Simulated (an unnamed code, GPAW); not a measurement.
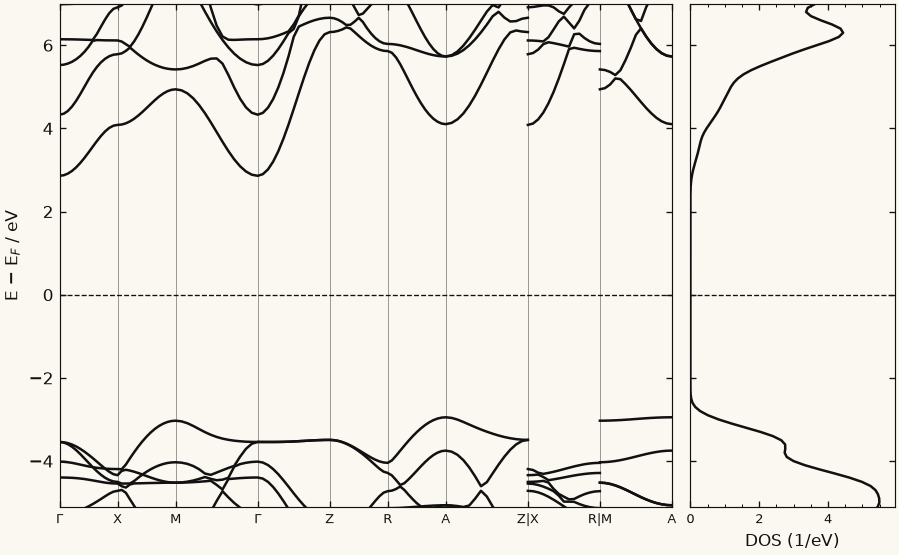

Band structure and density of states. Energies are counted from the Fermi level. The DOS curve is built from the levels of the k mesh with Gaussians 0.55 eV wide, which also blur the band edges; ripples of that width can come from the mesh.

> Which system does the plot belong to?
A. MgS, space group Immm (No. 71), close to Fm-3m, 2 atoms in the primitive cell (a = 3.68 Å, b = 3.68 Å, c = 3.70 Å, α = 59.83°, β = 59.83°, γ = 59.67°); PBEsol
B. CaF$_{2}$, space group P4/mmm (No. 123), 3 atoms in the cell (a = 3.750 Å, c = 3.023 Å (tetragonal axes)); r2SCAN
C. BiOBr, space group P4/nmm, 6 atoms in the cell (a = 3.916 Å, c = 8.077 Å (tetragonal axes)); LDA

B. An insulator. The gap along this path is 5.81 eV and indirect, from the valence-band top at A to the conduction-band bottom at Γ; the smallest direct gap is 6.40 eV, at Γ. At M the top valence band lies only 0.08 eV lower. The top valence level at A is a single band, not degenerate (spin aside). The top valence band spans 1.4 eV and the lowest conduction band 3.6 eV. A primitive tetragonal lattice: the path Γ–X–M–Γ–Z–R–A–Z|X–R|M–A runs through the special points of its Brillouin zone.

Method: r2SCAN, unnamed-code PAW, no spin polarisation, no spin-orbit coupling, 7×7×9 k mesh, 500 eV cutoff, Fermi-Dirac smearing of 0.05 eV (unnamed code).

The PAW data sets were made with another functional. LDA, GGA and most meta-GGA functionals understate gaps. The cell is at −3 GPa in this functional. The usual form of CaF2 is fluorite.

Wall-clock times: r2SCAN band structure in the unnamed code (3 atoms), 8.3 s on one thread of Intel Xeon at 2.3 GHz. The times give a sense of scale. The hosts were shared, so the times are rough. The unnamed code was a development build.
